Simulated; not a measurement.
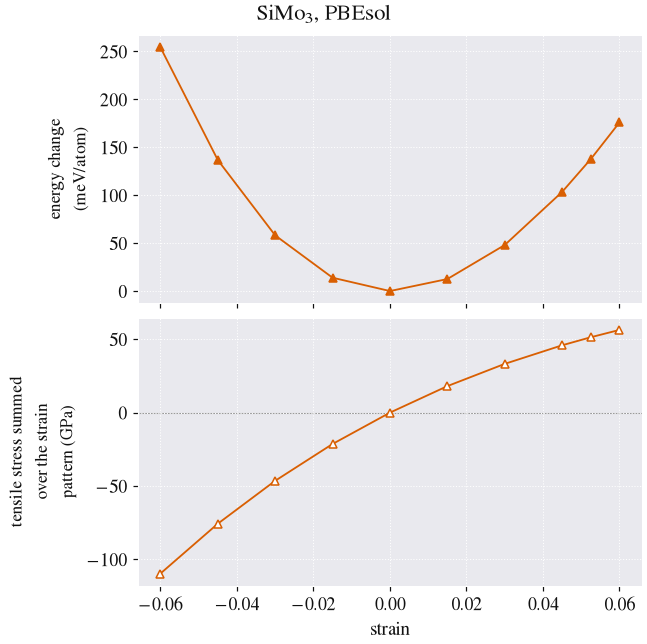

Calculation: homogeneous strain of a crystal along one Voigt pattern with engineering shear, fractional coordinates fixed, by plane-wave density functional theory with PAW datasets, free energies less that of the undisturbed cell; scalar-relativistic. Level: PBEsol, no spin polarisation.

wave cutoff 420 eV; k mesh 8×8×8; occupations Gaussian; smearing width 0.15 eV; k shift (0, 0, 0) (mesh steps); start relaxed; strain pattern (1, 1, 0, 0, 0, 0) (xx yy zz yz xz xy with engineering shear).

Starting cell:
```yaml
crystal:
  lattice:
    - [4.86159, 0.00000, 0.00000]
    - [0.00000, 4.86159, 0.00000]
    - [0.00000, 0.00000, 4.86159]
  atoms:
    - { symbol: Si, position: [0.00000, 0.00000, 0.00000] }
    - { symbol: Si, position: [0.50000, 0.50000, 0.50000] }
    - { symbol: Mo, position: [0.25000, 0.00000, 0.50000] }
    - { symbol: Mo, position: [0.50000, 0.75000, 0.00000] }
    - { symbol: Mo, position: [0.75000, 0.00000, 0.50000] }
    - { symbol: Mo, position: [0.50000, 0.25000, 0.00000] }
    - { symbol: Mo, position: [0.00000, 0.50000, 0.75000] }
    - { symbol: Mo, position: [0.00000, 0.50000, 0.25000] }
```

Energy change and tensile stress summed over the strain pattern against strain for SiMo₃, space group Pm-3n (No. 223).

The energy rises on both sides of the starting structure, which is therefore the lowest of these points. The energy change is 254 meV/atom at strain −0.0600 and 176 meV/atom at 0.0600; the lowest computed point is at strain 0.0000 (0 meV/atom), and no other minimum shows. The tensile stress summed over the strain pattern rises from −110 GPa at strain −0.0600 to 56 GPa at 0.0600, and changes sign near 0.000. The slope of tensile stress is 1310 GPa.

Timing: 10 of the runs behind this (PBEsol single point; inputs of 8 atoms) took 8.3 to 28 s of wall time each (median 11 s), on 2 threads of AMD EPYC (Zen 3) or Intel Xeon Platinum 8488C (Sapphire Rapids). Launch command: `dft run input.yaml --threads 2 --pin off --max-ram 5120MiB --backend cpu --events-out ev --progress --plain --runs-dir out`. The hosts were shared, so the times are rough. The program was a development build.
